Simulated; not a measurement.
System: In.

```yaml
crystal:
  lattice:
    - [3.22384, -3.22384, 0.00000]
    - [3.28076, 3.28076, 0.00000]
    - [0.00000, 0.00000, 4.94790]
  atoms:
    - { symbol: In, position: [0.00000, 0.00000, 0.00000] }
    - { symbol: In, position: [0.50000, 0.00000, 0.50000] }
    - { symbol: In, position: [0.50000, 0.50000, 0.00000] }
    - { symbol: In, position: [0.00000, 0.50000, 0.50000] }
```

Space group Fmmm; changed on purpose from its base cell (strain +0.0175 x Voigt [0, 0, 0, 0, 0, 1], atoms carried along); computed without spin polarisation.

All numbers below come from DFT PBEsol, scalar-relativistic, plane waves, PAW.

> Predict the valence pseudo-density and electron localisation function between the atoms.

In–In (3.25 Å): the density is about 0.15 e/Å³ at the midpoint; the ELF is about 0.30 at the midpoint: no shared electron pair shows on this line.

> Metal or insulator at this level of theory?

It has no gap at the Fermi level in this calculation.

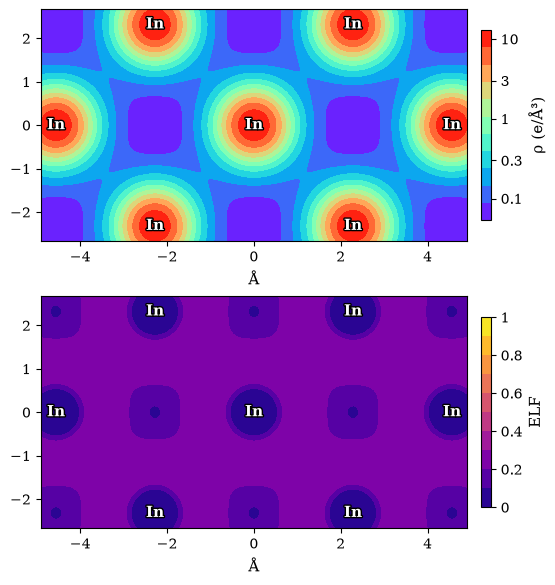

Computed valence pseudo-density and electron localisation function on the (001) plane of the conventional cell, in this order. 

In a PAW calculation such maps are meaningful between the atoms, not at the nuclei.

The PBEsol single point behind this needed 19 s of wall time on one thread of Arm Neoverse V2, with a peak memory of 0.57 GiB. Launch command: `dft run input.yaml --threads 1 --pin off --max-ram 2560MiB --backend cpu --events-out ev --progress --plain --runs-dir out`. The host was shared, so the time is rough. The program was a development build.
